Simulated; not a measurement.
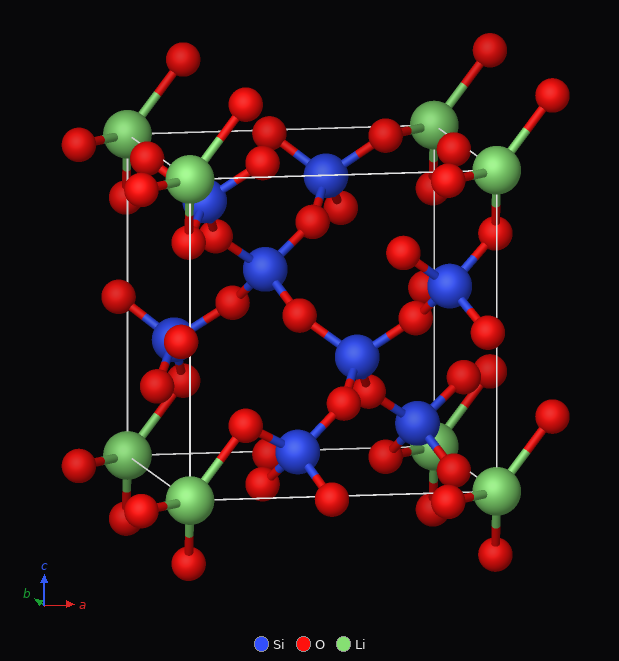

Ball-and-stick drawing of the structure, looking slightly off an axis. The frame is the simulation cell; atoms at its boundary are shown with their periodic copies. A few atoms beyond the faces are included. Cell: a = 7.108 Å, b = 7.108 Å, c = 7.372 Å, α = 90.00°, β = 90.00°, γ = 90.00°.

Description:

It has the composition LiSi8O16. The cell has no symmetry but its translations (space group P1). The cell has 25 atoms, namely 1 Li, 8 Si, 16 O. Si is linked to four O in a tetrahedral arrangement at about 1.6 to 1.7 Å. Each Li is bonded to three O in a distorted trigonal planar arrangement at about 2.0 to 2.1 Å. The bonds build a three-dimensional framework.

Provenance: a structure listed in the Materials Project, repeated into a supercell with a point defect put in. The atoms were relaxed in a fixed cell with DFT PBE, scalar-relativistic, plane waves, PAW.

Cost: the PBE relaxation behind this (25 atoms in its input) took 21 s on 8 threads of Arm Neoverse V1, with a peak memory of 0.92 GiB. The host was shared, so the time is rough. The program was a development build.
